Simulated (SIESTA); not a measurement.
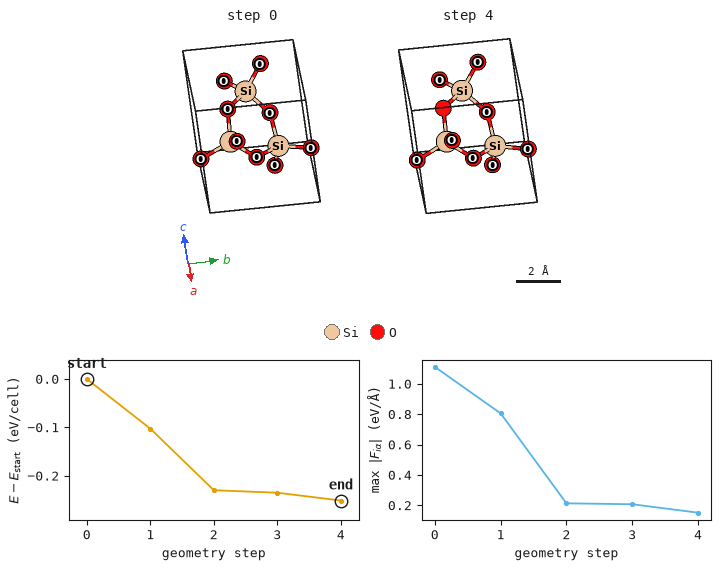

First and last geometry of a relaxation of solid SiO2 (set up in R32), with the history of the run. A ball-and-stick model of the cell of the calculation, seen from a free direction.

The run lets cell and atoms move.

All numbers below come from Kohn-Sham DFT of a periodic cell, PBE, SG15 1.2, converted to PSML in SIESTA 5.4.2.

The input:
```python
from ase import Atoms
from ase.calculators.siesta import Siesta
from ase.units import Ry, GPa
from ase.optimize import BFGS
from ase.filters import FrechetCellFilter

atoms = Atoms(
    ['Si', 'Si', 'Si', 'O', 'O', 'O', 'O', 'O', 'O'],
    cell=[
        [3.9755720963, 2.29529762, 2.6165425814],
        [-3.9755720963, 2.29529762, 2.6165425814],
        [0.0, -4.59059524, 2.6165425814],
    ],
    scaled_positions=[
        [0.28432908, 0.5, 0.71567092],
        [0.5, 0.71567092, 0.28432908],
        [0.71567092, 0.28432908, 0.5],
        [0.333518335, 0.666481665, 0.0],
        [0.666481665, 0.0, 0.333518335],
        [0.0, 0.333518335, 0.666481665],
        [0.69051177, 0.5, 0.30948823],
        [0.5, 0.30948823, 0.69051177],
        [0.30948823, 0.69051177, 0.5],
    ],
    pbc=True,
)

fdf = {
    'SCFMustConverge': False,
    'OccupationFunction': 'FD',
    'ElectronicTemperature': '0.05 eV',
    'MaxSCFIterations': '120',
    'SCF.Mixer.Method': 'Pulay',
    'SCF.Mixer.Weight': '0.25',
    'SCF.Mixer.History': '8',
    'SCF.DM.Tolerance': '5.0e-05',
    'SCF.H.Tolerance': '1.0e-03 eV',
    'WriteForces': 'true',
    'Charge.Mulliken': 'end',
}
calc = Siesta(
    label="SiO2",
    command="siesta < PREFIX.fdf > PREFIX.out",
    pseudo_path="pseudos",
    pseudo_qualifier="",
    xc=('GGA', 'PBE'),
    basis_set="DZP",
    mesh_cutoff=800 * Ry,
    energy_shift=0.003 * Ry,
    kpts=[4, 4, 4],
    spin="non-polarized",
    fdf_arguments=fdf,
)
atoms.calc = calc

opt = BFGS(FrechetCellFilter(atoms), trajectory="relax.traj")
converged = opt.run(fmax=0.02, steps=40)
print("converged:", converged)
print("cell (A):", atoms.cell.cellpar().round(5))
print("scaled positions:")
print(atoms.get_scaled_positions().round(6))
print(f"energy = {atoms.get_potential_energy():.6f} eV")
free = atoms.get_potential_energy(force_consistent=True)
print(f"free energy = {free:.6f} eV")
print("forces (eV/A):")
print(atoms.get_forces(apply_constraint=False).round(6))
print("stress (GPa, Voigt order, tension positive):", (atoms.get_stress() / GPa).round(4))
```

Run as
```bash
python run.py
```

Q: What do the curves and the structures tell?

A: The run was cut off at its time limit before it had confirmed the relaxation, so the last structure need not be the relaxed one. The energy falls by 0.251 eV per cell of the calculation in 4 geometry steps. The largest force component goes from 1.1 to 0.15 eV/Å. The pressure goes from 8.51 to 0.55 GPa. The largest moves relative to the cell, 0.068 Å, are those of O atoms. By element the largest moves are O 0.068 Å, Si 0.006 Å. Cell: a = b = c 5.284 → 5.327 Å (+0.8 %). Volume +2.5 %. Among the contacts that change: O–Si 1.624 → 1.659 Å, O–Si 1.608 → 1.640 Å. Bond angles that change, for instance: Si–O–Si 146.3° → 141.9°, O–Si–O 107.8° → 110.3°, Si–O–Si 132.2° → 129.7°. The space group stays R32 (No. 155).

```tsv
step	E − E(0), meV/atom	largest force component, eV/Å	pressure, GPa	volume, Å³/atom
0	0.00	1.1119	8.51	15.918
1	-11.40	0.8059	6.78	15.982
2	-25.54	0.2135	1.69	16.185
3	-26.11	0.2075	1.51	16.204
4	-27.90	0.1519	0.55	16.317
```

Time and hardware: the PBE cell relaxation behind this (9 atoms in its input) was stopped at its time limit after 5 min of wall time on one thread of Arm Neoverse V2. The host was shared with other jobs, which can slow a run.
